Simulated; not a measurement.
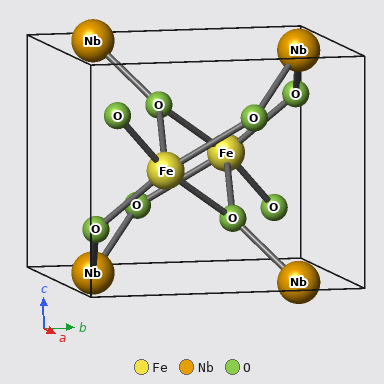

View slightly off an axis, drawn as a ball-and-stick model. One simulation cell is framed, with atoms on its boundary repeated.

```
CELL_PARAMETERS angstrom
4.93024 0.00000 0.00000
0.00000 5.53763 0.00000
-0.00480 0.00000 4.57963
ATOMIC_POSITIONS crystal
Fe 0.25000 0.66870 0.50000
Fe 0.75000 0.33130 0.50000
Nb 0.25000 0.18240 0.00000
Nb 0.75000 0.81760 0.00000
O 0.91900 0.11600 0.76700
O 0.58100 0.11600 0.23300
O 0.08100 0.88400 0.23300
O 0.41900 0.88400 0.76700
O 0.41800 0.38400 0.73800
O 0.08200 0.38400 0.26200
O 0.58200 0.61600 0.26200
O 0.91800 0.61600 0.73800
```

Calculation details: unnamed code, DFT, PAW plane waves, PBE+U; 420 eV cutoff, 4×3×4 k-points, cold smearing of 0.27 eV, U_eff = 5.23 eV on Fe d, U_eff = 3.70 eV on Nb d, collinear spins.

Predict the magnetic state of this cell.

Answer. In the lowest state found: antiferromagnetic (within this cell). Site moments: 1 Fe +3.9 μB and 1 Fe −3.9 μB. The net spin moment of the whole cell is 0.0 μB.

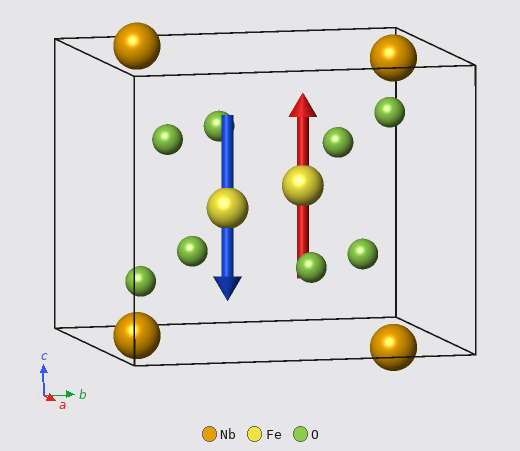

Arrows are the site magnetic moments above 0.25 μB (those induced on non-metal atoms are left out); longer means larger, and red and blue are up and down (without spin-orbit coupling the axis itself is arbitrary).

Provenance: a structure as deposited in the Crystallography Open Database, scaled to 96.3 % of the listed volume; not relaxed. It went into a calculation with the program.

At this level of theory the cell isn't at rest (compressed, at 20 GPa and force components up to 1.1 eV/Å), so its distances can differ from those at equilibrium, the more so the softer the solid, and its magnetic state may change on relaxation.

The run behind this (12 atoms in its input) took 2 min on 2 threads (processor not recorded). The program was a development build.
